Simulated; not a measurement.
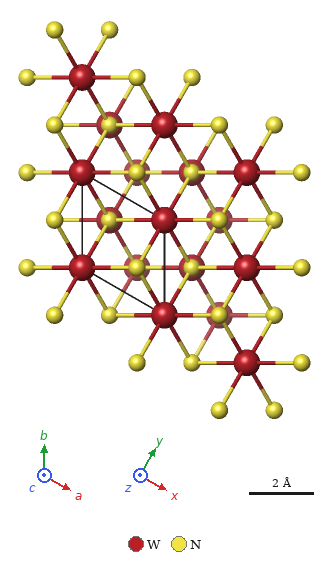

Energy scan for solid WN$_{2}$ (R-3m), in which the cell is strained in shear in the xy plane, with the atoms kept at their fractional coordinates. x, y and z are the Cartesian axes of the input. The picture shows the reference cell. A ball-and-stick model of the conventional cell (3 times the calculation's cell), repeated 2 × 2 × 1 with one cell outlined, seen along the c axis. Lengths and directions refer to the drawn axes.

Theory: DFT PBEsol, scalar-relativistic, plane waves, PAW. Set-up: plane-wave cutoff 420 eV; k-point mesh 12 × 12 × 12; occupations gaussian; smearing width 0.03 eV; no spin polarisation. Energies (free energies at the smearing named) are counted from the relaxed crystal.

The input:
```yaml
crystal:
  lattice:
    - [1.4957661071, 0.8635809646, 5.1822128143]
    - [-1.4957661071, 0.8635809646, 5.1822128143]
    - [0.0, -1.7271619291, 5.1822128143]
  atoms:
    - { symbol: W, position: [0.0, 0.0, 0.0] }
    - { symbol: "N", position: [0.266605479, 0.266605479, 0.266605479] }
    - { symbol: "N", position: [0.733394521, 0.733394521, 0.733394521] }
basis:
  ecutwfc: 420
kpoints:
  mp_grid: { grid: [12, 12, 12] }
hamiltonian:
  xc: pbesol
scf:
  occupations: { method: gaussian, width: 0.03 }
output:
  forces: true
  stress: true
  eigenvalues: true
  write_density: true
  write_potential: true
  elf: true
  volumetric_format: npy
```

Launched with:
```bash
dft run input.yaml --threads 1 --pin off --max-ram 2560MiB --backend cpu --events-out ev --progress --plain --runs-dir out
```

Question: Give the energy at each point (the strain: −0.0200, −0.0150, −0.0100, −0.0050, 0.0000, 0.0025, 0.0050, 0.0075, 0.0100, 0.0125, 0.0150, 0.0175, 0.0200).

Answer:
```tsv
engineering shear strain	energy change (meV/atom)
−0.0200	3.53
−0.0150	1.98
−0.0100	0.88
−0.0050	0.22
0.0000	0.00
0.0025	0.05
0.0050	0.22
0.0075	0.49
0.0100	0.88
0.0125	1.38
0.0150	1.98
0.0175	2.70
0.0200	3.53
```

Points that are alike by symmetry were computed once.

The lowest computed point lies at the strain 0.00 (0.00 meV/atom). At the ends of the scan the energy is 3.53 meV/atom (−0.02) and 3.53 meV/atom (0.02). The curvature at zero strain, (1/V) d²E/dε², is about 210 GPa; it is C₆₆ with clamped ions. The distortion takes the space group from R-3m to P-1. At the strain −0.02 the cell of the drawing goes b 2.992 → 3.017 Å, γ 120.0° → 120.9°.

As a plot (hollow markers are points alike by symmetry):

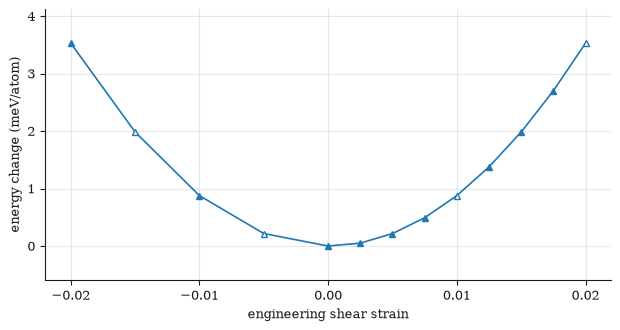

Cost: 9 of the runs behind this (PBEsol single point; inputs of 3 atoms) needed 9.8 to 44 s of wall time each (median 29 s), on one thread of Arm Neoverse V1. The hosts were shared, and the program was a development build.
